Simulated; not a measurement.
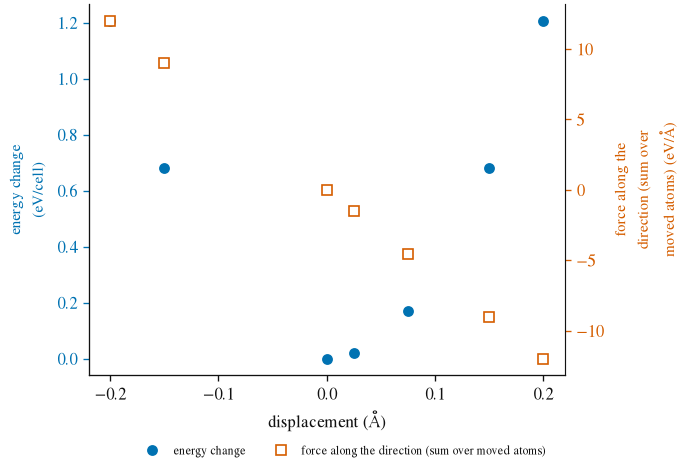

The figure shows the energy change and force along the direction (sum over moved atoms) against displacement for Ti₃C₂, space group P6_3/mmc (No. 194).

Starting cell:
```
CELL_PARAMETERS angstrom
3.06405 0.00000 0.00000
-1.53202 2.65354 0.00000
0.00000 0.00000 15.11852
ATOMIC_POSITIONS crystal
Ti 0.33333 0.66667 0.84420
Ti 0.66667 0.33333 0.34420
Ti 0.66667 0.33333 0.15580
Ti 0.33333 0.66667 0.65580
Ti 0.00000 0.00000 0.00000
Ti 0.00000 0.00000 0.50000
C 0.66667 0.33333 0.91416
C 0.33333 0.66667 0.41416
C 0.66667 0.33333 0.58584
C 0.33333 0.66667 0.08584
```

Method: all atoms of one element of a crystal moved along a line, all else fixed, by plane-wave density functional theory with PAW datasets, free energies less that of the undisturbed cell; scalar-relativistic. Level: r2SCAN, no spin polarisation.

- wave cutoff: 500 eV
- k mesh: 12×12×4
- occupations: Gaussian
- smearing width: 0.15 eV
- k shift: (0, 0, 0) (mesh steps)
- start: relaxed
- moved element: C
- direction: (−0.5, −0.866, 0) (Cartesian unit vector)

The points at displacement −0.15, −0.05, 0.1 and 0.2 follow from computed ones by symmetry.

The points at displacement −0.100 Å, −0.050 Å, 0.050 Å, 0.100 Å, 0.125 Å and 0.175 Å are left out of the plot. What values does the calculation give there?

| displacement (Å) | energy change (eV/cell) | force along the direction (sum over moved atoms) (eV/Å) |
| --- | --- | --- |
| −0.100 | 0.30 | 6.0 |
| −0.050 | 0.08 | 3.0 |
| 0.050 | 0.08 | −3.0 |
| 0.100 | 0.30 | −6.0 |
| 0.125 | 0.47 | −7.5 |
| 0.175 | 0.92 | −10.5 |

Run times: 9 of the runs behind this (r2SCAN single point; inputs of 10 atoms) needed 21 to 40 s of wall time each (median 33 s), on 2 threads of AMD EPYC 7R43 (Zen 3) or Intel Xeon 6975P-C (Granite Rapids). Launch command: `dft run input.yaml --threads 2 --pin off --max-ram 5120MiB --backend cpu --events-out ev --progress --plain --runs-dir out`. The hosts were shared, and the program was a development build.
